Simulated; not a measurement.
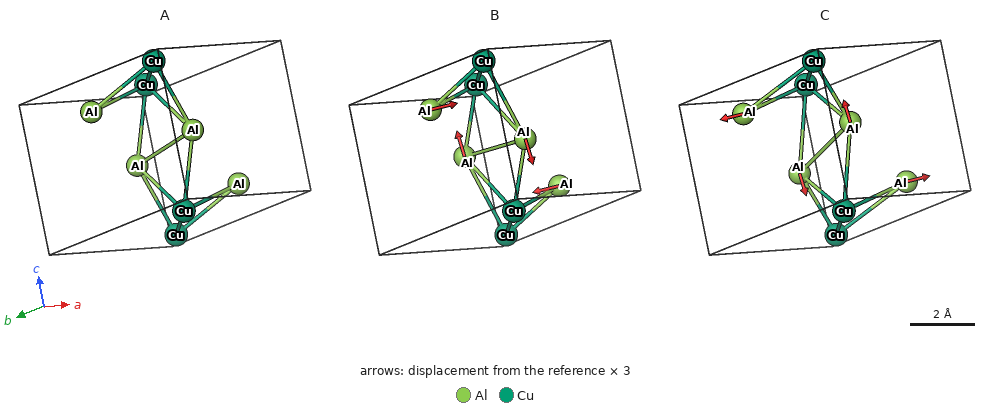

A scan of a crystal of Al₂Cu (I4/mcm): a normal mode at the zone centre is frozen in with the cell fixed, the amplitude being the largest displacement of an atom. The picture is a ball-and-stick view of the cell of the calculation, seen from a free direction. Red arrows: displacements from the reference.

The calculation used DFT PBE, scalar-relativistic, plane waves, PAW. Settings: plane-wave cutoff 420 eV; k-point mesh 12 × 12 × 12; occupations gaussian; smearing width 0.15 eV; no spin polarisation. Energies (free energies at the smearing named) are counted from the relaxed crystal.

Q: Order these geometries by energy, lowest first.

A: Lowest first: A (the amplitude 0.00 Å, 0 meV/cell), C (the amplitude 0.2625 Å, 834 meV/cell), B (the amplitude −0.30 Å, 1107 meV/cell). Over the whole scan: the harmonic wavenumber of the mode is 240 cm⁻¹, a stable vibration. Of the computed points the lowest is at the amplitude 0.00 Å, 0 meV/cell. The end points stand at 1107 meV/cell (−0.30 Å) and 1107 meV/cell (0.30 Å). The well is symmetric. At the highest point the shortest interatomic distance is 2.34 Å, against 2.44 Å in the reference. The distortion takes the space group from I4/mcm to Ibam.

Wall-clock times, where recorded: PBE single point (9 runs, 6 atoms), 18 to 32 s each on 1 to 2 threads; PBE phonon run, 4.2 min on 2 threads. They ran on AMD EPYC 7R43 (Zen 3) or Arm Neoverse V2. The times give a sense of scale, and aren't a controlled comparison. The hosts were shared, so the times are rough. The program was a development build.
